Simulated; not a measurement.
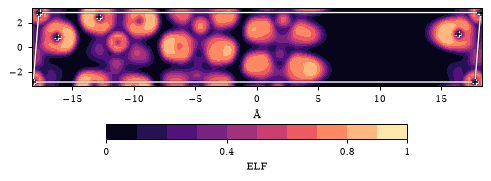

The electron localisation function on a plane through atoms (crosses mark nuclei in the plane).

Theory: DFT PBEsol, scalar-relativistic, plane waves, PAW.

Candidates:
A. Al₁₄SiP₁₆ (cell with a defect), a = 7.72 Å, b = 7.72 Å, c = 12.68 Å, α = 90.00°, β = 90.00°, γ = 120.00°. 
B. WSe₂, a = 3.27 Å, b = 3.27 Å, c = 35.77 Å, α = 90.00°, β = 90.00°, γ = 120.00°. Space group P-3m1; a cell that goes back to a database of computed crystals (as listed there, or changed since), not necessarily the ambient phase.

Question: Which system is this?

Answer: Candidate B: WSe₂ on the (111) plane of the conventional cell, which holds W and Se. W–Se (2.52 Å): the ELF is about 0.55 at the midpoint.

Time and hardware: of two timed runs behind this, the shorter needed 16 s of wall time and the longer 3.8 min, on 2 to 4 threads of AMD EPYC 9R45 (Zen 5) or virtual AMD Turin (Zen 5). Shared hosts; development build.
